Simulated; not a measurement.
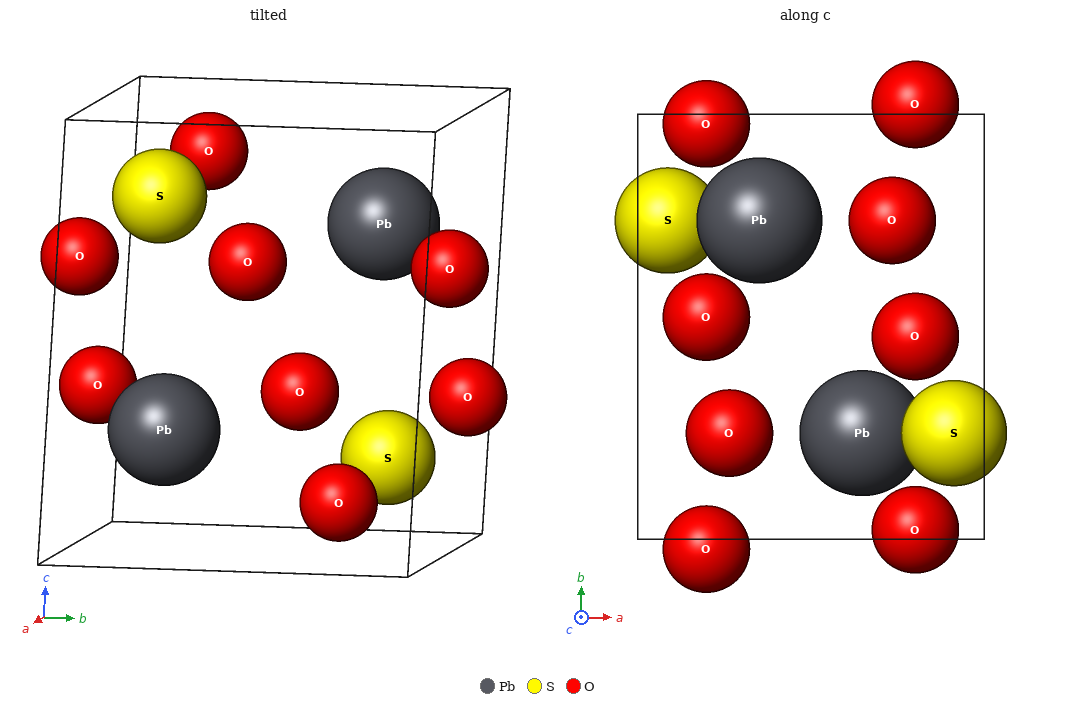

Spheres-only representation of a periodic structure, projected slightly off an axis and along the c axis. Lines trace the edges of the conventional unit cell.

PbSO3, space group P2_1/m (No. 11), a = 4.489 Å, b = 5.311 Å, c = 6.275 Å, α = 90.00°, β = 105.49°, γ = 90.00°. Provenance: a structure as deposited in the Crystallography Open Database. Earlier steps of the study, as a rule a relaxation of our own, may have changed the cell and positions, so they can lie some per cent off the listed ones. The program was used for an electronic-structure calculation on it.

This one geometry was computed with an electronic-structure code (DFT, plane waves, PAW) at five levels of theory: r2SCAN, HSE06, PBE with spin-orbit coupling, PBE0 and PBE.

> Which level gives the highest pressure at this volume, and what does that say about its equilibrium volume?

Highest: PBE with spin-orbit coupling (5.6 GPa) and PBE (5.7 GPa), which points to the largest equilibrium volume. Lowest, with the smallest volume: HSE06 (0.7 GPa) and PBE0 (0.6 GPa). Levels within 0.5 GPa of each other can't be told apart.

> How does the band gap change with the level of theory?

PBE with spin-orbit coupling: a gap of 2.86 eV, direct; PBE: a gap of 3.39 eV, direct; r2SCAN: a gap of 3.83 eV, direct; HSE06: a gap of 4.52 eV, direct; PBE0: a gap of 5.24 eV, direct.

> Collect the results in a table.

| level | cutoff (eV) | k-mesh of the run's cell | gap (eV) | pressure (GPa) |
| --- | --- | --- | --- | --- |
| r2SCAN | 500 | 6×6×4 | 3.83 | 1.2 |
| HSE06 | 420 | 4×4×4 | 4.52 | 0.7 |
| PBE with spin-orbit coupling | 420 | 6×6×4 | 2.86 | 5.6 |
| PBE0 | 420 | 4×4×4 | 5.24 | 0.6 |
| PBE | 420 | 6×6×4 | 3.39 | 5.7 |

Gaps are taken on the k-mesh, the band path or extra points of each run.

Run times: 5 timed runs behind this (inputs of 10 atoms) took 14 to 86 s of wall time each (median 21 s), on 2 threads of AMD EPYC 7R13 (Zen 3), plus one NVIDIA H100 GPU for 3 of the runs. Of these: PBE band structure, 14 s on 2 threads; r2SCAN single point, 21 s on 2 threads; HSE06 single point, 78 s on one NVIDIA H100 GPU, with 2 threads; PBE0 single point, 86 s on one NVIDIA H100 GPU, with 2 threads. This isn't a like-for-like benchmark. The hosts were shared with other jobs. The program was a development build.
